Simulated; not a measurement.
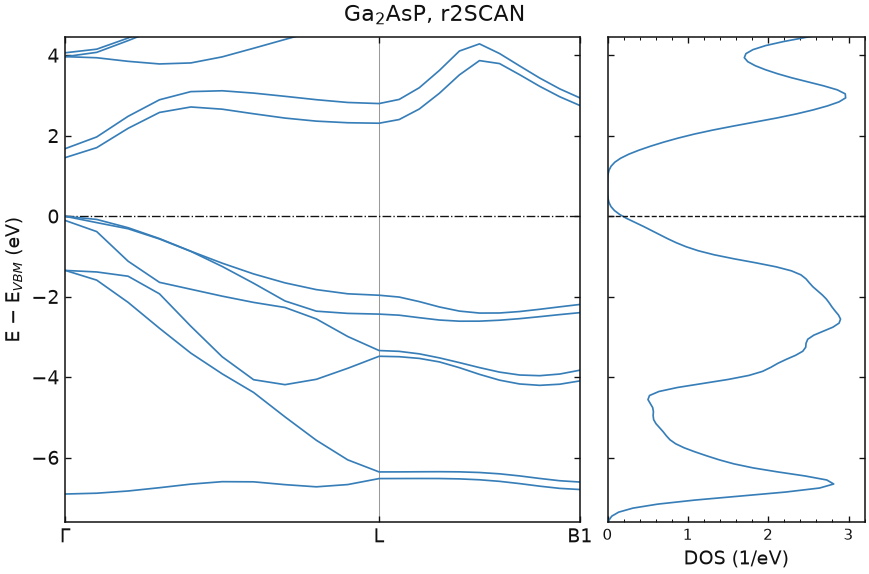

Band structure and density of states. Energies are counted from the top of the valence band. The DOS curve is built from the levels of the k mesh with Gaussians 0.55 eV wide, which also blur the band edges; ripples of that width can come from the mesh.

System: Ga2AsP, space group R3m, 4 atoms in the primitive cell; a = 3.930 Å, c = 19.252 Å (hexagonal axes).

Computed with an electronic-structure code: r2SCAN, all-electron LAPW, no spin polarisation, no spin-orbit coupling, 8×8×8 k mesh.

Question: Is there a gap? Give its size, its kind and where the band edges lie.

Answer: A semiconductor. The gap along this path is 1.46 eV and direct: both edges lie at Γ.

Question: What are the direct gaps at L, Γ and B1?

Answer: The direct gaps are 4.28 eV at L, 1.46 eV at Γ and 4.95 eV at B1.

Question: How much do the top valence band and the lowest conduction band disperse along the path?

Answer: The top valence band spans 2.4 eV and the lowest conduction band 2.4 eV.

Question: How many bands meet at the valence-band top?

Answer: Two bands meet at the valence-band top at Γ: it is doubly degenerate (spin aside). The next level lies only 0.10 eV lower.

Spin-orbit coupling is left out, which matters for As. LDA, GGA and most meta-GGA functionals understate gaps. The cell comes from a database of computed structures, and whether it is the stable form of this composition wasn't checked. In reduced coordinates of the cell that was run, L is (0.5, 0, 0) and B1 is (0.5, 0.188, −0.188).

The r2SCAN band structure behind this (4 atoms in its input) took 72 s (wall time) on 2 threads of Arm Neoverse V2, with a peak memory of 0.78 GiB. Command: `dft run input.yaml --threads 2 --pin off --max-ram 8192MiB --backend cpu --events-out ev --progress --plain --runs-dir out`. The host was shared, and the program was a development build.
